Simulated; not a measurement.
## Electronic structure of ZrTiN2 in real space

```
CELL_PARAMETERS angstrom
3.14782 0.00000 0.00000
-1.57391 2.72610 0.00000
0.00000 0.00000 15.04737
ATOMIC_POSITIONS crystal
Zr 0.33333 0.66667 0.16667
Zr 0.00000 0.00000 0.50000
Zr 0.66667 0.33333 0.83333
Ti 0.00000 0.00000 0.00000
Ti 0.66667 0.33333 0.33333
Ti 0.33333 0.66667 0.66667
N 0.00000 0.00000 0.25633
N 0.66667 0.33333 0.58966
N 0.33333 0.66667 0.92299
N 0.66667 0.33333 0.07701
N 0.33333 0.66667 0.41034
N 0.00000 0.00000 0.74367
```

Space group R-3m; a cell that goes back to a database of computed crystals (as listed there, or changed since), not necessarily the ambient phase; computed pressure about −5 GPa in this cell.

These are results of an electronic-structure code, Kohn-Sham DFT of a periodic cell, PBEsol, built-in PAW, not measurements.

In a PAW calculation such maps are meaningful between the atoms, not at the nuclei.

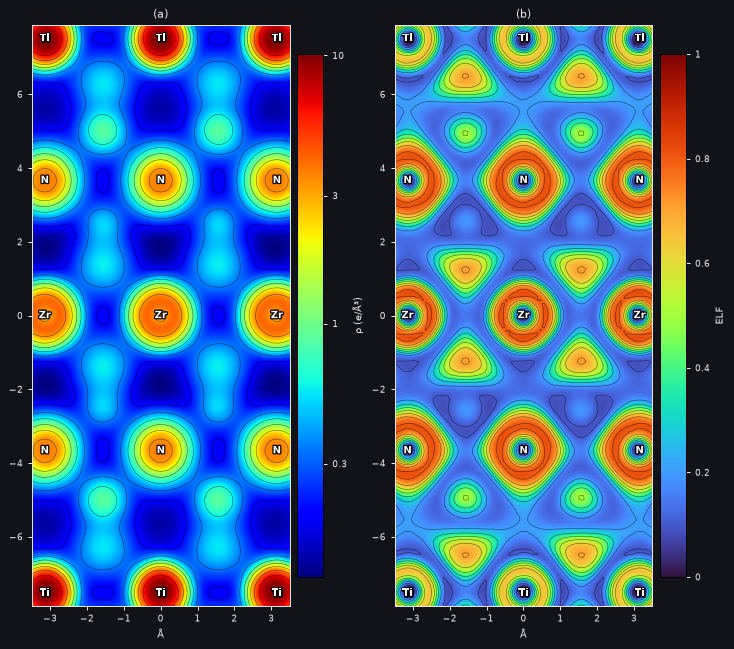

Figure 1. (a) valence charge density (pseudo); (b) electron localisation function on the (010) plane of the conventional cell.

Question: What do the fields say about this system?

Answer: Atoms in the plane: Zr, Ti and N.
Atoms just off the plane (Zr, 0.9 Å away, Ti, 0.9 Å away and N, 0.9 Å away) can leave unmarked features too.
Zr–Zr (3.15 Å): ρ at the midpoint is about 0.18 e/Å³; the ELF is about 0.15 at the midpoint: no shared electron pair shows on this line.
Between the atoms the lowest density in this plane is 0.11 e/Å³.
The features right at Zr and Ti lie inside the PAW spheres, where the map follows smoothed inner orbitals and isn't to be read closely.

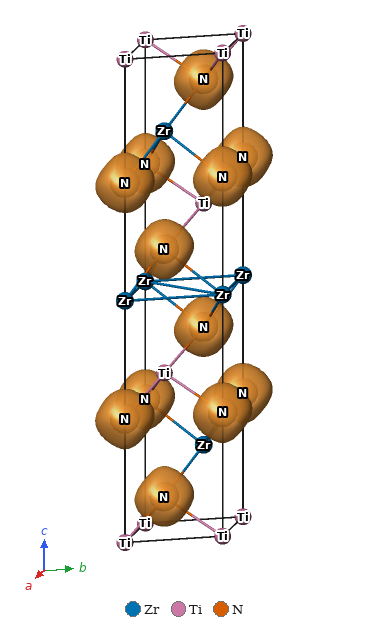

Figure 2. Isosurface of the electron localisation function at 0.7 (orange), seen slightly off an axis. Only the valence region is drawn (cores and ρ < 0.01 e/Å³ removed). Sticks mark near contacts.

Question: What do the ELF domains correspond to?

Answer: At this value the surface marks out six regions wrapped around N (the valence shell of each), counted in one cell of 12 atoms. Any copies at cell faces, edges or corners count once.


Ti–N (2.16 Å): the ELF peaks at about 0.80 in the valence shell of N, 0.7 Å from its nucleus, and is about 0.20 at the midpoint (no shared electron pair shows on this line). Zr–N (2.26 Å): the ELF peaks at about 0.80 in the valence shell of N, 0.7 Å from its nucleus, and drops to about 0.15 between the two atoms (no localised pair shows between them).

Question: Does the calculation make it a metal, or give it a gap?

Answer: It has no gap at the Fermi level in this calculation; for some compounds with open d or f shells that is a failure of the functional, or of the magnetic order tried, and not a property.

Timing: the PBEsol band structure behind this (4 atoms in its input) took 2 s of wall time on 2 threads of Intel Xeon 6975P-C (Granite Rapids), with a peak memory of 0.42 GiB. Command: `dft run input.yaml --threads 2 --pin off --max-ram 5632MiB --backend cpu --events-out ev --progress --plain --runs-dir out`. The host was shared with other jobs. The program was a development build.
